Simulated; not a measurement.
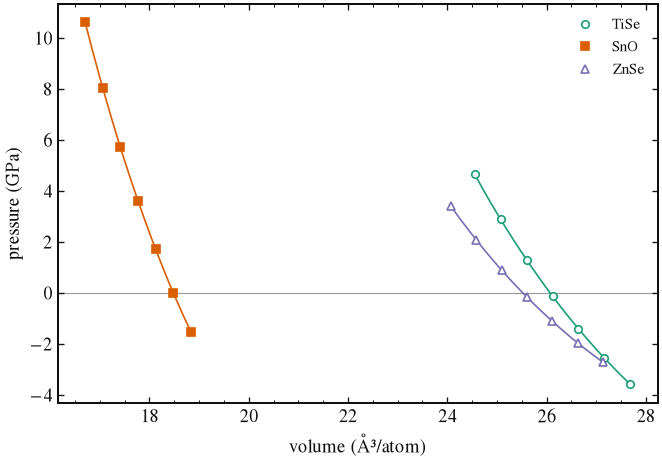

The picture above shows the pressure against volume, with one curve for each compound, for SnO, TiSe and ZnSe (all in space group P4/nmm (No. 129)).

Computed with an electronic-structure code: plane-wave DFT, no spin polarisation; energies at scaled volumes of the given cell, shape and fractions fixed, counted from the fit's minimum, third-order Birch-Murnaghan fit. Level: PBE.

- occupations: Fermi–Dirac
- smearing width: 0.05 eV
- potentials: built-in PAW
- wave cutoff: 420 eV
- density cutoff: 1680 eV

Settings that differ: TiSe: k mesh 7×7×5; SnO: k mesh 7×7×6; ZnSe: k mesh 7×7×5.

Order the curves by fitted equilibrium volume, smallest first.

SnO 18.480, ZnSe 25.518, TiSe 26.068 Å³/atom.

Order the curves by fitted bulk modulus, smallest first.

ZnSe 51.0, TiSe 68.0, SnO 84.3 GPa.

For TiSe: read off the course of the pressure.

It falls from 4.64 GPa at volume 24.55 Å³/atom to −3.60 GPa at 27.69 Å³/atom, and changes sign near 26.07 Å³/atom.

For SnO: read off the course of the pressure.

It falls from 10.61 GPa at volume 16.70 Å³/atom to −1.54 GPa at 18.84 Å³/atom, and changes sign near 18.48 Å³/atom.

For ZnSe: how does the pressure vary with volume?

It falls from 3.39 GPa at volume 24.07 Å³/atom to −2.74 GPa at 27.14 Å³/atom, and changes sign near 25.52 Å³/atom.

Caveats: the atomic fractions, and in a volume scan the shape, are frozen while scaling, which makes layered, chain and framework solids too stiff.

Time and hardware: 3 timed runs behind this (PBE equation of state; inputs of 4 atoms) needed 26 to 48 s of wall time each, on 1 to 2 threads of Intel Xeon at 2.3 GHz or Intel Xeon at 2.5 GHz (Skylake/Cascade Lake). The hosts were shared, so the times are rough. The program was a development build.
